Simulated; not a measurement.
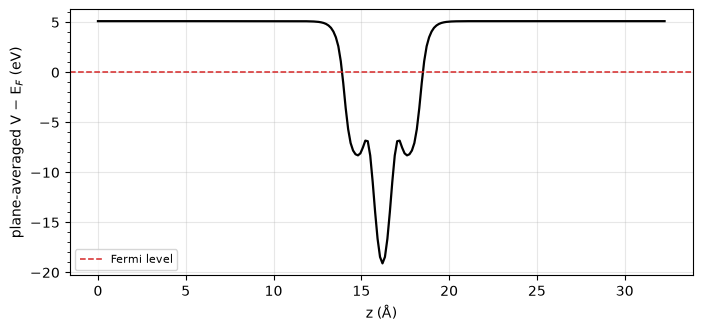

*MoS₂ (slab). Plane average of the electrostatic potential (local pseudopotential plus Hartree) felt by an electron across the slab.*

Changed on purpose from its base cell (strain along x +0.050, atoms relaxed); computed without spin polarisation.

Level of theory: DFT PBE+D3(BJ), scalar-relativistic, plane waves, PAW.

**Read off the work function of this surface.**

The potential is flat in the vacuum, 5.11 eV above the Fermi level; this is the work function, the same on both faces.

**How thick is the slab, and how wide the vacuum?**

The outermost nuclei are 3.1 Å apart, in 3 atomic planes; the rest of the cell's height, 29.3 Å, is vacuum.

Cost: the PBE+D3(BJ) relaxation behind this needed 60 s of wall time on 2 threads of Intel Xeon Platinum 8259CL (Skylake/Cascade Lake). Shared host; development build.
